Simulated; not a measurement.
Given this structure:

```
Si O
1.0
     9.78931    0.00000    0.00000
     0.00000    8.53335    0.00000
     0.00000    0.00000    5.09104
Si O
8 16
Direct
  0.09161 0.65050 0.49964
  0.90839 0.34950 0.49964
  0.90839 0.15050 0.99964
  0.09161 0.84950 0.99964
  0.59161 0.15050 0.99964
  0.40839 0.84950 0.99964
  0.40839 0.65050 0.49964
  0.59161 0.34950 0.49964
  0.05773 0.78615 0.28975
  0.00000 0.00000 0.93877
  0.05773 0.71385 0.78975
  0.94227 0.21385 0.28975
  0.75000 0.39846 0.47702
  0.25000 0.60154 0.47702
  0.00000 0.50000 0.43877
  0.94227 0.28615 0.78975
  0.55773 0.28615 0.78975
  0.50000 0.50000 0.43877
  0.55773 0.21385 0.28975
  0.44227 0.71385 0.78975
  0.25000 0.89846 0.97702
  0.75000 0.10154 0.97702
  0.50000 0.00000 0.93877
  0.44227 0.78615 0.28975
```

### What would you see if this were drawn?

The stoichiometry is SiO₂. The symmetry is that of Ima2 (No. 46), on a body-centred orthorhombic lattice. The cell has 24 atoms, namely 8 Si, 16 O. Each Si has four O in a tetrahedral arrangement at 1.60 to 1.61 Å. About every O there are two Si in a bent arrangement at 1.60 to 1.61 Å. The bonds build a three-dimensional framework.

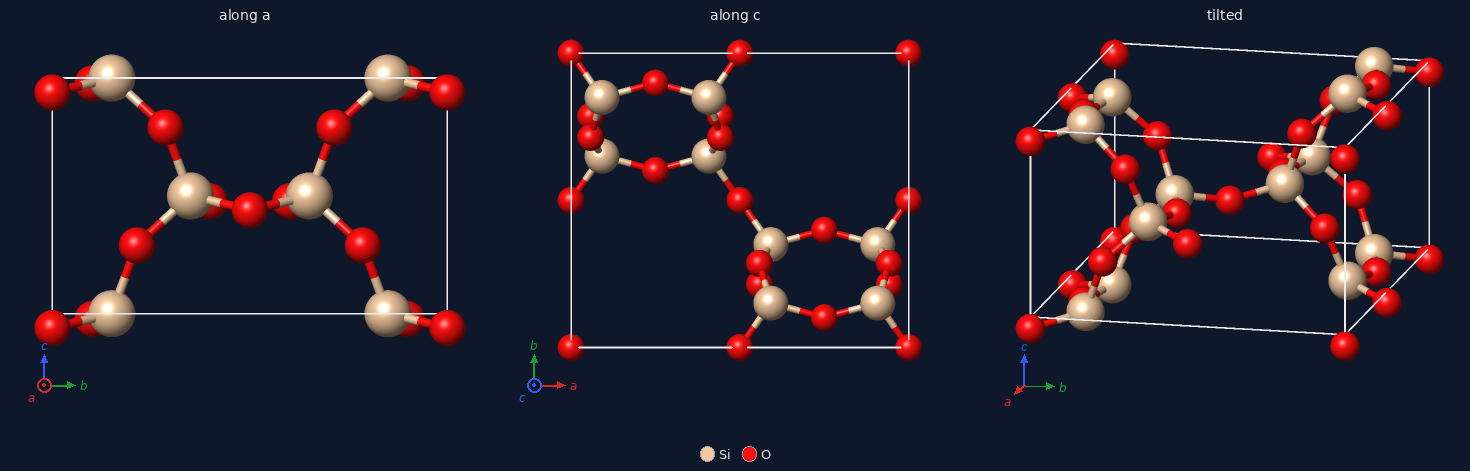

We look at a ball-and-stick model of the crystal along the a axis, along the c axis and slightly off an axis. The conventional unit cell is outlined; an atom on or near a face, edge or corner is repeated at each equivalent position.

The cell started as a structure listed in the Materials Project. Earlier steps of the study, as a rule a relaxation of our own, may have changed the cell and positions, so they can lie some per cent off the listed ones. It went into a calculation with the program.

Timing: a run of the calculation behind this (12 atoms in its input, 3 SCF iterations) took 1.7 min on 2 threads of Arm Neoverse V1, with a peak memory of 0.59 GiB. The command was `dft run input.yaml --threads 2 --pin off --max-ram 5120MiB --backend cpu --events-out ev --progress --plain --runs-dir out`. The host was shared, and the program was a development build.
